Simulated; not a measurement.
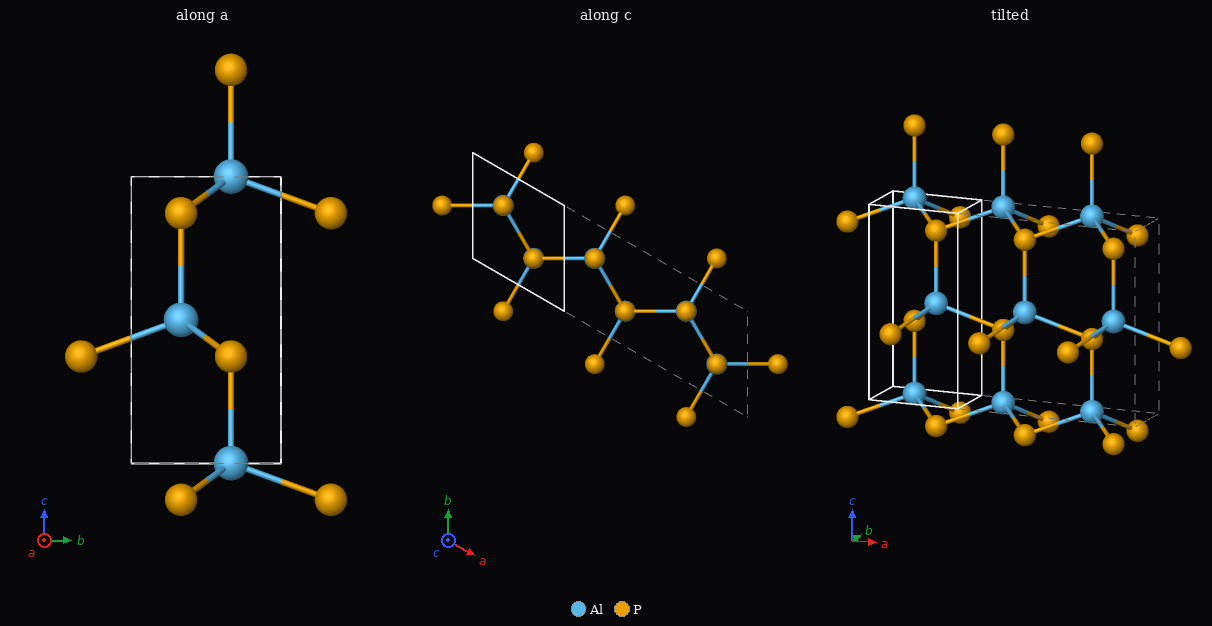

Structure drawing (ball-and-stick), viewed along the a axis, along the c axis and slightly off an axis. Solid lines give the conventional unit cell, repeated here 3×1×1 times. Some neighbours outside the box are added. Cell: a = 3.530 Å, b = 3.530 Å, c = 5.847 Å, α = 90.00°, β = 90.00°, γ = 120.00°.

- Its composition is AlP.
- It is primitive hexagonal, space group P6_3mc (No. 186).
- In terms of structure types, this is wurtzite.
- With Z = 2, the cell contains 2 Al, 2 P.
- Each Al atom is coordinated by four P in a tetrahedral arrangement at about 2.2 Å. P sits among four Al in a tetrahedral arrangement at about 2.2 Å.
- The bonds build a three-dimensional framework.

The initial geometry was a structure listed in the Materials Project. The cell was then strained or its atoms displaced on purpose. It was set up as input for a calculation with the program.

The LDA phonon run behind this was stopped at its time limit after 3.3 min of wall time on one thread of AMD EPYC 7571, with a peak memory of 1 GiB. The host was shared with other jobs. The program was a development build.
